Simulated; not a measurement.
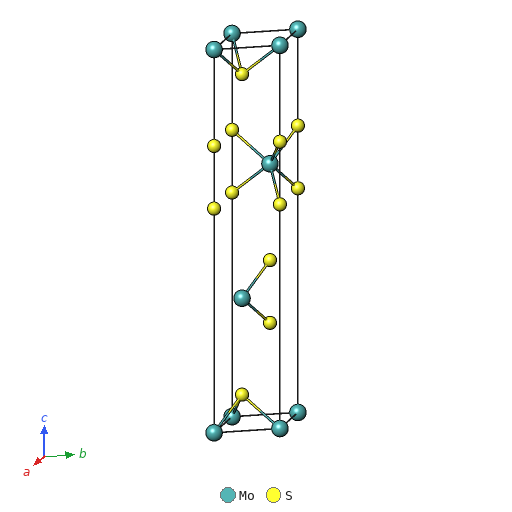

System: MoS₂, space group R3m (No. 160). The picture shows the conventional cell.

Starting cell:
```xyz
3
Lattice="1.5815 0.9131 6.1233 -1.5815 0.9131 6.1233 0.0000 -1.8262 6.1233" Properties=species:S:1:pos:R:3 pbc="T T T"
Mo    0.0000    0.0000    0.0000
S     0.0000    0.0000   13.7481
S     0.0000    0.0000   10.7446
```

How it was computed, with an electronic-structure code: periodic Kohn-Sham DFT of a crystal at fixed atoms, scaled to the stated factor times the given cell; pressure positive in compression, energy less spherical unpolarised free atoms. Level: PBE.

method all-electron LAPW; relativity scalar; k mesh 13×13×13; occupations Fermi–Dirac; smearing width 0.05 eV; basis error target 0.5 (meV/atom); nucleus Gaussian.

V(given) is 17.68 Å³/atom.

What does the calculation give for the energy less free atoms and pressure against V/V(given)? The V/V(given) takes the values 0.96, 0.99, 1.00, 1.02, 1.06.

The energy less free atoms falls from −7.1581 eV/atom at V/V(given) 0.96 to −7.2455 eV/atom at 1.06. The pressure falls from 17.1 GPa at V/V(given) 0.96 to 0.1 GPa at 1.06.

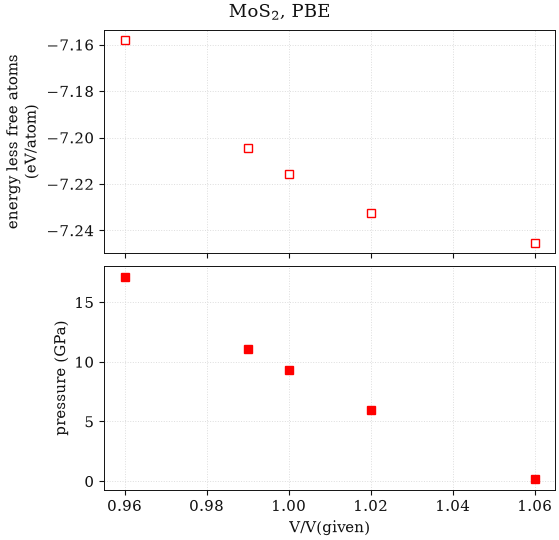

Note: the volumes run don't bracket the minimum of the energy, so any equilibrium value is extrapolated; the atomic fractions, and in a volume scan the shape, are frozen while scaling, which makes layered, chain and framework solids too stiff.

Cost: 5 timed runs behind this (inputs of 3 atoms) took 2.3 to 3.1 min of wall time each (median 2.7 min), on one thread of Intel Xeon 6975P-C (Granite Rapids) or Intel Xeon Platinum 8488C (Sapphire Rapids). Launch command: `dft run input.yaml --threads 1 --pin off --max-ram 4096MiB --backend cpu --events-out ev --progress --plain --runs-dir out`. The hosts were shared, so the times are rough. The program was a development build.
